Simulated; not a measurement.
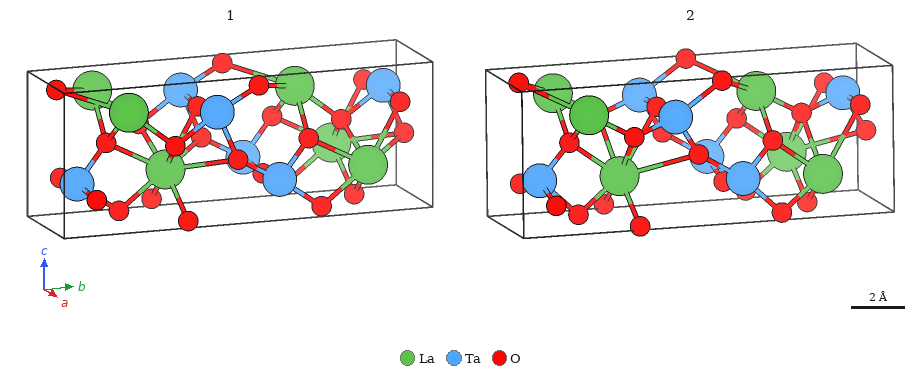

Two geometries of crystalline LaTaO4 (built on the LaTaO4-type type): one is the relaxed structure, the other was perturbed away from it. Style: ball-and-stick. Shown: the conventional cell (2 times the calculation's cell), slightly off an axis. Lengths and directions refer to the drawn axes.

All numbers below come from an electronic-structure code, DFT PBE, scalar-relativistic, plane waves, PAW. Settings: plane-wave cutoff 420 eV; k-point mesh 6 × 6 × 4; occupations gaussian; smearing width 0.05 eV; no spin polarisation.

**Which is the distorted one, and what does the distortion cost?**

Structure 2 is the perturbed one. The cell is strained by +2.4 % along [0 1 −3], −0.4 % roughly along [3 −1 −2], −0.7 % roughly along [3 1 2] (volume +1.3 %) and atoms are displaced by up to 0.37 Å (root mean square over those that move 0.25 Å) relative to the cell. No relaxation follows. The energy rises by 382 meV per atom. Pressure: 0.0 GPa before, 9.2 GPa after. The principal stresses (compression positive) are 16.3 GPa along [1 1 2], 6.4 GPa along [0 1 −3], 4.9 GPa roughly along a. The largest force is 8.1 eV/Å, on a Ta atom. The forces point partly back along the displacements (cosine −0.70). The gap on the k-mesh goes from 3.48 to 1.73 eV. Some distances before and after: La–O 3.034 → 2.919 to 3.499 Å, La–O 2.437 → 2.233 to 2.884 Å, O–Ta 1.921 → 1.839 to 2.263 Å, La–O 2.693 → 2.614 to 2.994 Å. The space group (tolerance 0.01 Å) goes from Cmc2_1 (No. 36) to P1 (No. 1).

Wall times with 12 atoms in the input: PBE single point, 21 s; PBE cell relaxation, 2.6 min. They ran on 4 threads of Arm Neoverse V2. Launch command: `dft run input.yaml --threads 4 --pin off --max-ram 8192MiB --backend cpu --events-out ev --progress --plain --runs-dir out`. This isn't a like-for-like benchmark. The hosts were shared with other jobs. The program was a development build.
